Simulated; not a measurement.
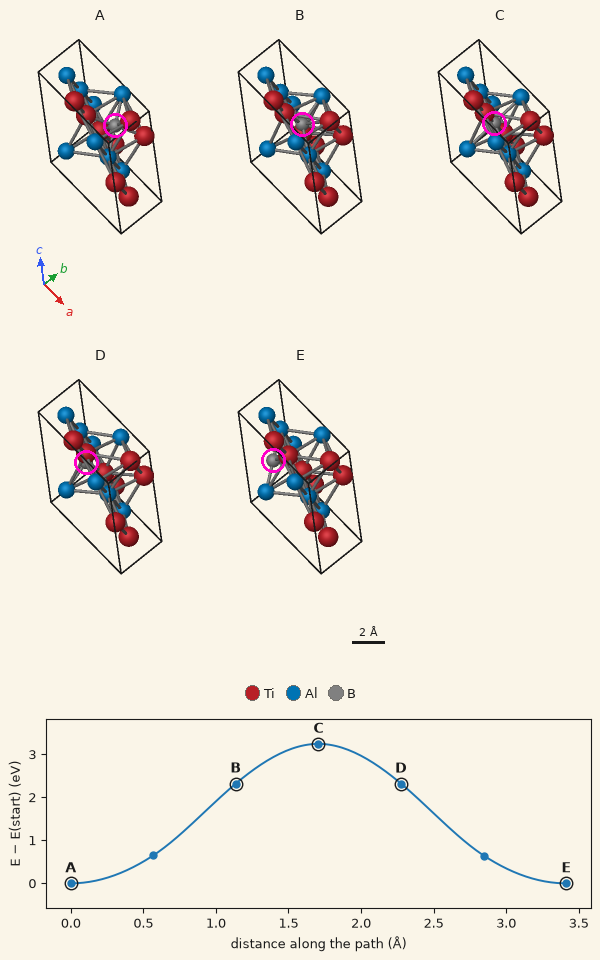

NEB run on a defect cell of composition Ti8Al8B (17 atoms in the cell). Images are numbered from 0 (start) to 6 (end). Frames A to E are images 0, 2, 3, 4, 6. Style: ball-and-stick. Shown: the simulation cell (origin moved), slightly off an axis. The moving atom is ringed, with any periodic copies. Bonds to atoms that aren't drawn are left out.

Level of theory: DFT PBE, scalar-relativistic, plane waves, PAW. Set-up: plane-wave cutoff 420 eV; k-point mesh 4 × 4 × 4; Gaussian smearing 0.1 eV; 5 movable images; climbing image.

What happens along the path, and what is the barrier?

Answer. The B atom travels furthest, 2.82 Å from end to end, along [−2 −1 −1], on a straight line. At the highest image its nearest neighbour (Ti) is 1.98 Å away, against 2.09 Å at the start, and the surrounding atoms stand up to 0.49 Å off the mean of their end positions. The two ends have the same energy, and the highest point, image 3, lies 3.25 eV above the start. The band converged in 6 iterations. The largest component of the band force went from 17 to 0.033 eV/Å. The climbing image converged on the top of the path. Its curvatures weren't checked.

Limits of the set-up: the periodic images lie only 7.0 Å apart, so the values are limited by the cell's size.

Cost: 5.7 min on 4 threads of Intel(R) Xeon(R) 6975P-C (Granite Rapids) (shared host), peak memory 3 GiB.
